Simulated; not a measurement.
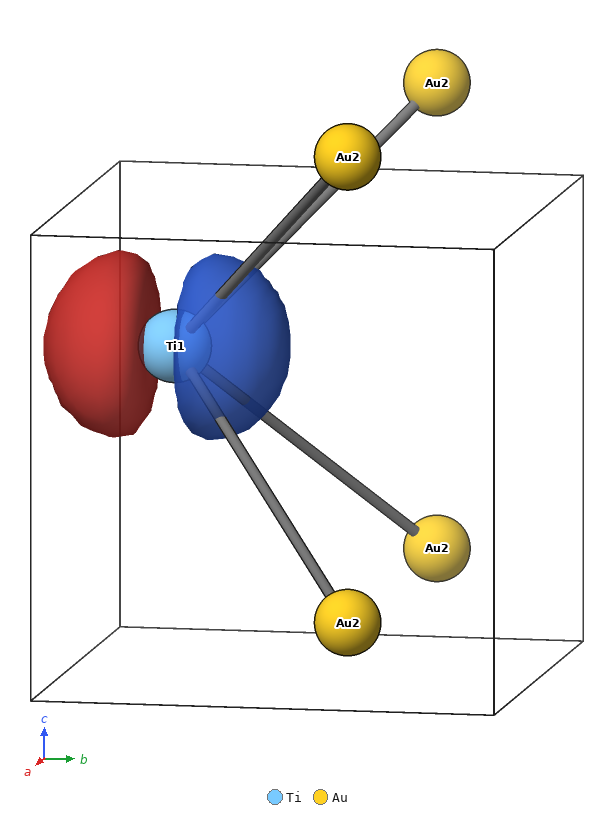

TiAu: one atom of the 2-atom cell (and its periodic copies) was moved a little. Density after less density before, blue at +0.5 and red at −0.5 e/Å³, seen slightly off an axis; cell a = 3.25 Å, b = 3.25 Å, c = 3.25 Å, α = 90.00°, β = 90.00°, γ = 90.00°. The lobes lie largely inside the PAW sphere, where the density is a smoothed one.

Space group Pm-3m.

All numbers below come from DFT PBE, scalar-relativistic, plane waves, PAW.

Question: Find the displaced atom and its direction.

Answer: Ti1 moved towards the blue lobe, to the right in the picture. In the run the shift was 0.10 Å along [0 1 0] in the axes of the cell drawn.

Question: How much does the computed force on the atom change?

Answer: The force on it changes by 0.29 eV/Å along the move, against it: a stiffness of about 2.9 eV/Å² for this sublattice shift.

Run times: 12 s (moved atom) and 7.5 s (base cell), on 1 thread of Intel(R) Xeon(R) 6975P-C (Granite Rapids), on a shared host.
